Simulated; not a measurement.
# Calculations on Mg$_{9}$Zn$_{9}$O$_{19}$

## 1. Relaxation

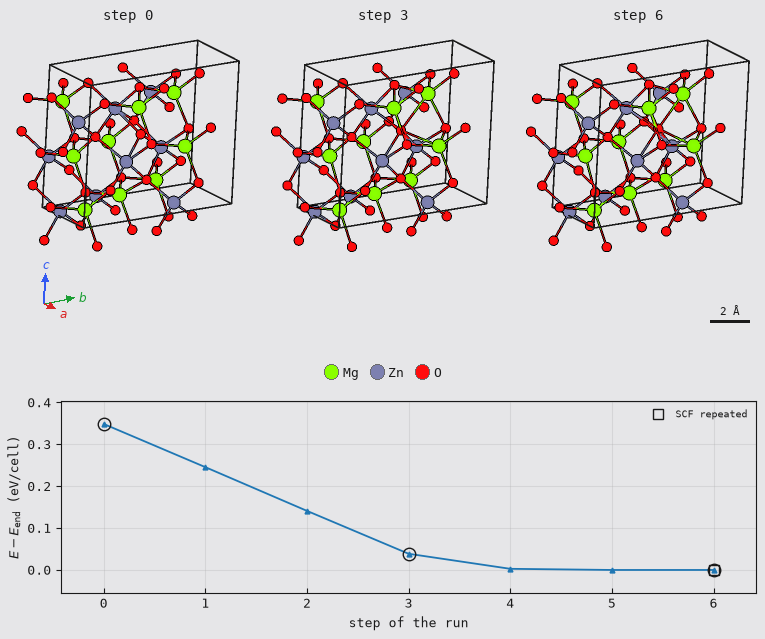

Frames of a relaxation of a defect cell of composition Mg₉Zn₉O₁₉ (cell charge −1), marked on the history of the run. A ball-and-stick model of the cell of the calculation (origin shifted), seen slightly off an axis.

Case: O interstitial, charge -1, atoms relaxed at the host's cell.

Computed with DFT PBE, scalar-relativistic, plane waves, PAW. Set-up: plane-wave cutoff 420 eV; k-point mesh 2 × 2 × 2; occupations gaussian; smearing width 0.01 eV; mesh shifted by (0.5, 0.5, 0.5); collinear spin; atoms relaxed in a fixed cell; force threshold 0.025 eV/Å; at most 45 steps.

Q: Describe the path.

A: An O atom moves most: 0.59 Å along [1 1 1]. By element the largest moves are O 0.59 Å, Mg 0.10 Å, Zn 0.09 Å. The cell stays as it was. Among the contacts that change: Mg–O 2.750 → 2.269 Å, O–Zn 1.939 → 2.110 Å, O–Zn 1.992 → 2.070 Å, O–Zn 2.103 → 2.043 Å. New near contacts form: Mg–O (2.75 → 2.27 Å). Among the angles between lasting bonds that change: Zn–O–Zn 113.1° → 98.4°, O–Mg–O 119.4° → 130.9°, O–Zn–O 77.9° → 68.7°. The energy falls by 0.349 eV per cell of the calculation in 5 accepted moves (6 points after the start). Largest force component: 0.53 eV/Å at the start, 0.018 eV/Å at the end. 1 step only repeated the SCF at the same geometry. The run took roughly 11 core-minutes on a shared host. From step 0 to 3: an O atom moves most (0.42 Å), energy −0.310 eV per cell of the calculation. From step 3 to 6: an O atom moves most (0.17 Å), energy −38.7 meV per cell of the calculation.

| step | E − E(0), meV/atom | largest force component, eV/Å | note |
| --- | --- | --- | --- |
| 0 | 0.00 | 0.5283 |  |
| 1 | -2.79 | 0.4503 |  |
| 2 | -5.61 | 0.3897 |  |
| 3 | -8.38 | 0.2526 |  |
| 4 | -9.35 | 0.0808 |  |
| 5 | -9.42 | 0.0178 |  |
| 6 | -9.42 | 0.0178 | same geometry, SCF repeated |

Limits of the set-up: the k-point mesh may be coarse for a cell with partly filled bands; the periodic images lie only 7.7 Å apart, so the values are limited by the cell's size; the cell is charged, on a uniform background, and energies carry no finite-size correction.

## 2. Relaxation

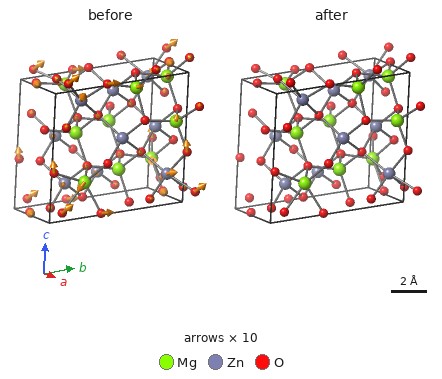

The structure of a defect cell of composition Mg9Zn9O19 (cell charge −2) before (left) and after (right) a relaxation, at one scale. The orange arrows give the displacements, magnified 10 times.

The picture is a ball-and-stick view of the cell of the calculation, seen slightly off an axis.

Case: O interstitial, charge -2, atoms relaxed at the host's cell.

Theory: DFT PBE, scalar-relativistic, plane waves, PAW. (plane-wave cutoff 420 eV; k-point mesh 2 × 2 × 2; occupations gaussian; smearing width 0.01 eV; mesh shifted by (0.5, 0.5, 0.5); no spin polarisation; atoms relaxed in a fixed cell; force threshold 0.025 eV/Å; at most 45 steps)

**What changed between the two?**

The atom that moves furthest is an O atom (0.10 Å along [1 1 1]). By element the largest moves are O 0.10 Å, Zn 0.08 Å, Mg 0.08 Å. The cell doesn't change. Among the contacts that change: Mg–O 2.269 → 2.132 Å, O–Zn 2.070 → 2.141 Å, Mg–O 2.041 → 2.087 Å, Mg–O 1.864 → 1.829 Å. Bond angles that change, for instance: O–Mg–O 130.9° → 138.6°, Mg–O–Zn 95.4° → 90.5°, Mg–O–Mg 102.5° → 97.6°. Over 5 geometry steps the energy falls by 0.363 eV per cell of the calculation. Largest force component: 1.1 eV/Å at the start, 0.008 eV/Å at the end.

Limits of the set-up: the periodic images lie only 7.7 Å apart, so the values are limited by the cell's size; the cell is charged, on a uniform background, and energies carry no finite-size correction.

## 3. Defect

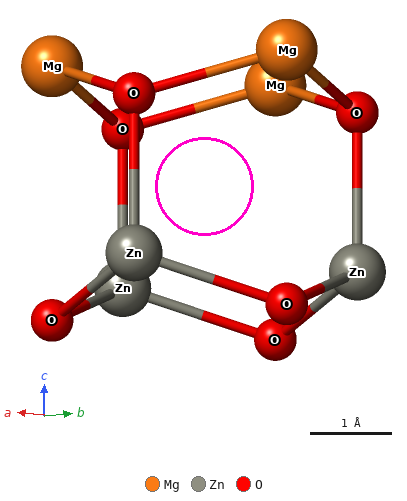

Perfect MgZnO₂. The picture is a ball-and-stick view of the atoms within 3.8 Å of one point, seen from a free direction.

These are results of DFT PBE, scalar-relativistic, plane waves, PAW, not measurements. Set-up: plane-wave cutoff 420 eV; k-point mesh 2 × 2 × 2; occupations gaussian; smearing width 0.01 eV; mesh shifted by (0.5, 0.5, 0.5); no spin polarisation. The cell is small and the k-mesh coarse, so the numbers are rough. A uniform background neutralises the charged cell. The axes drawn are those of the host's conventional cell.

An extra oxygen atom is put between the host's atoms (an interstitial) at the ringed place, in charge state −2. The supercell has 36 sites, and the atoms are relaxed at the host's cell.

How do the neighbours respond?

The O atom starts with 3 O at 2.12 Å, 3 Zn at 2.18 Å, 3 Mg at 2.43 Å around its place and ends with 3 Zn at 2.10 Å, 3 Mg at 2.13 Å, 3 O at 2.38 Å. Of the host's atoms, an oxygen atom moves furthest from its site, by 0.35 Å. The O atom itself moves about 0.14 Å from where it was put, the exact value depending on how a shift of the host is counted.

The relaxed defect, seen from the same direction:

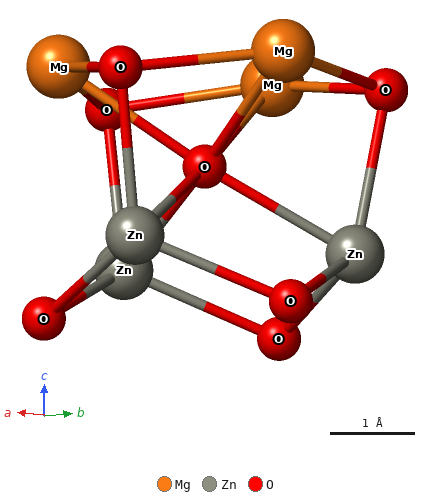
